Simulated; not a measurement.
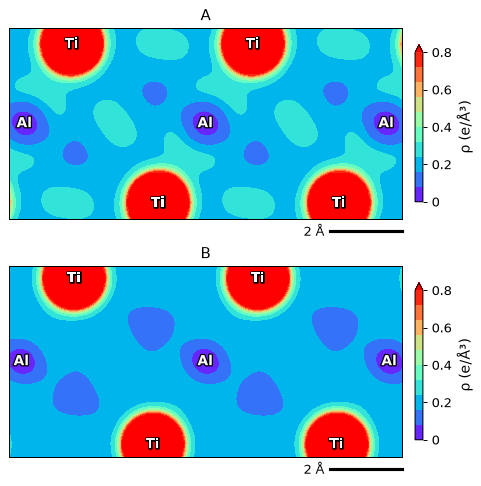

TiAl$_{3}$. The valence pseudo-density of two cells that differ in size and shape, on the (11̄0) plane of each (indices in the axes of the calculation cell), at one length scale and on one colour scale; one has 14.2 and the other 15.8 Å³ an atom.

Space group Immm; a point of a scan over the structure, not its minimum; a cell that goes back to a database of computed crystals (as listed there, or changed since), not necessarily the ambient phase; computed without spin polarisation; PAW files of the earlier set (soft_1).

Level of theory: DFT PBE, scalar-relativistic, plane waves, PAW.

The density is the valence pseudo-density of a PAW calculation; it isn't the true density close to the nuclei.

Question: Which is the denser cell? Describe the effect of the change.

Answer: Panel A is the smaller cell, by 10 % in volume. From the larger cell to the smaller, the shortest Ti–Al contact goes from 2.73 to 2.57 Å, and the density at its midpoint from 0.22 to 0.28 e/Å³; the pressure goes from 0.8 to 16 GPa.

Two timed runs behind this (PBE single point; inputs of 4 atoms) took 38 s of wall time each, on 2 threads of Arm Neoverse N1. Launch command: `dft run input.yaml --threads 2 --pin off --max-ram 4096MiB --backend cpu --events-out ev --progress --plain --runs-dir out`. The hosts were shared, and the program was a development build.
